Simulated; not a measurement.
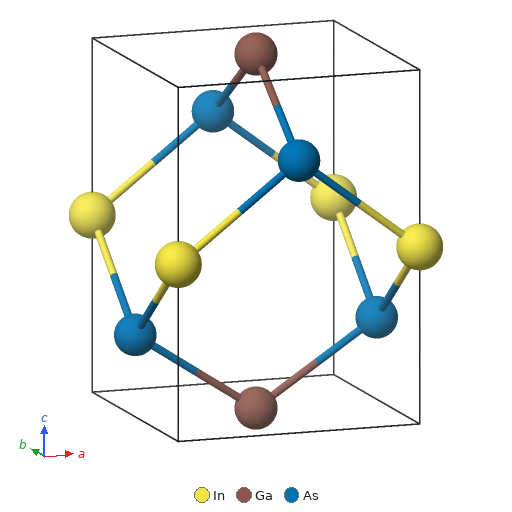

System: InGaAs₂, space group P-4m2 (No. 115). The picture shows the cell.

The given structure:
```yaml
crystal:
  lattice:
    - [4.22500, 0.00000, 0.00000]
    - [0.00000, 4.22500, 0.00000]
    - [0.00000, 0.00000, 5.96215]
  atoms:
    - { symbol: In, position: [0.00000, 0.00000, 0.50000] }
    - { symbol: Ga, position: [0.50000, 0.50000, 0.00000] }
    - { symbol: As, position: [0.50000, 0.00000, 0.76848] }
    - { symbol: As, position: [0.00000, 0.50000, 0.23153] }
```

Displacement pattern for amplitude 1 (x, y, z for each atom, in the order of the cell):
| atom | x | y | z |
| --- | --- | --- | --- |
| In1 | 0.00 | −0.80 | 0.00 |
| Ga2 | 0.00 | 1.00 | 0.00 |
| As3 | 0.00 | 0.85 | 0.00 |
| As4 | 0.00 | −0.55 | 0.00 |

Method: a normal mode of the cell frozen into a crystal at growing amplitude, by plane-wave density functional theory with PAW datasets, free energies less that of the undisturbed cell, pressure positive in compression; scalar-relativistic. Level: r2SCAN, no spin polarisation.

```
       setting                   value
   wave cutoff                  500 eV
        k mesh                   8×8×6
   occupations                Gaussian
smearing width                 0.03 eV
       k shift  (0, 0, 0) (mesh steps)
         start                as given
```

The points at mode amplitude −0.15, −0.05, 0.1 and 0.2 follow from computed ones by symmetry.

What does the calculation give for the energy change, force along the mode and pressure against mode amplitude? The mode amplitude takes the values −0.200, −0.150, −0.100, −0.050, 0.000, 0.025, 0.050, 0.075, 0.100, 0.125, 0.150, 0.175, 0.200 Å.

The energy rises on both sides of the starting structure, which is therefore the lowest of these points. The energy change is 78.7 meV/cell at mode amplitude −0.200 Å and 78.7 meV/cell at 0.200 Å; the lowest computed point is at mode amplitude 0.000 Å (0.0 meV/cell), and no other minimum shows. The force along the mode falls from 0.82 eV/Å at mode amplitude −0.200 Å to −0.82 eV/Å at 0.200 Å, and changes sign near 0.000 Å. The pressure goes from −2.630 GPa at mode amplitude −0.200 Å to −2.630 GPa at 0.200 Å, not monotonically, with a high of −2.370 GPa at 0.000 Å.

```json
{"mode amplitude, largest move (Å)": "-0.200", "energy change (meV/cell)": "78.7", "force along the mode (eV/Å)": "0.82", "pressure (GPa)": "-2.630"}
{"mode amplitude, largest move (Å)": "-0.150", "energy change (meV/cell)": "43.3", "force along the mode (eV/Å)": "0.60", "pressure (GPa)": "-2.517"}
{"mode amplitude, largest move (Å)": "-0.100", "energy change (meV/cell)": "18.9", "force along the mode (eV/Å)": "0.38", "pressure (GPa)": "-2.433"}
{"mode amplitude, largest move (Å)": "-0.050", "energy change (meV/cell)": "4.6", "force along the mode (eV/Å)": "0.19", "pressure (GPa)": "-2.383"}
{"mode amplitude, largest move (Å)": "0.000", "energy change (meV/cell)": "0.0", "force along the mode (eV/Å)": "0.00", "pressure (GPa)": "-2.370"}
{"mode amplitude, largest move (Å)": "0.025", "energy change (meV/cell)": "1.2", "force along the mode (eV/Å)": "-0.09", "pressure (GPa)": "-2.373"}
{"mode amplitude, largest move (Å)": "0.050", "energy change (meV/cell)": "4.6", "force along the mode (eV/Å)": "-0.19", "pressure (GPa)": "-2.383"}
{"mode amplitude, largest move (Å)": "0.075", "energy change (meV/cell)": "10.5", "force along the mode (eV/Å)": "-0.28", "pressure (GPa)": "-2.403"}
{"mode amplitude, largest move (Å)": "0.100", "energy change (meV/cell)": "18.9", "force along the mode (eV/Å)": "-0.38", "pressure (GPa)": "-2.433"}
{"mode amplitude, largest move (Å)": "0.125", "energy change (meV/cell)": "29.8", "force along the mode (eV/Å)": "-0.49", "pressure (GPa)": "-2.471"}
{"mode amplitude, largest move (Å)": "0.150", "energy change (meV/cell)": "43.3", "force along the mode (eV/Å)": "-0.60", "pressure (GPa)": "-2.517"}
{"mode amplitude, largest move (Å)": "0.175", "energy change (meV/cell)": "59.6", "force along the mode (eV/Å)": "-0.71", "pressure (GPa)": "-2.570"}
{"mode amplitude, largest move (Å)": "0.200", "energy change (meV/cell)": "78.7", "force along the mode (eV/Å)": "-0.82", "pressure (GPa)": "-2.630"}
```

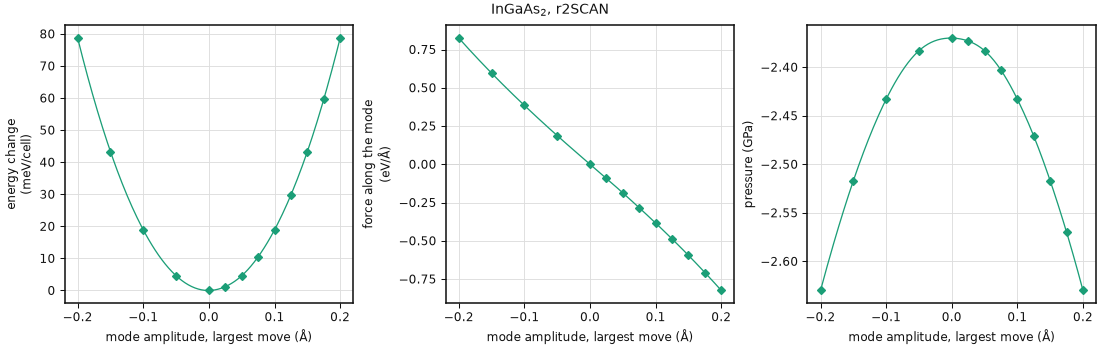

Note: reference crystal is not relaxed.

Time and hardware: 9 of the runs behind this (r2SCAN single point; inputs of 4 atoms) took 38 to 93 s of wall time each (median 40 s), on 1 to 2 threads of Intel Xeon Platinum 8259CL (Skylake/Cascade Lake) or Intel Xeon at 2.5 GHz (Skylake/Cascade Lake). Launch command of the longest: `dft run input.yaml --threads 1 --pin off --max-ram 2560MiB --backend cpu --events-out ev --progress --plain --runs-dir out`. The hosts were shared with other jobs. The program was a development build.
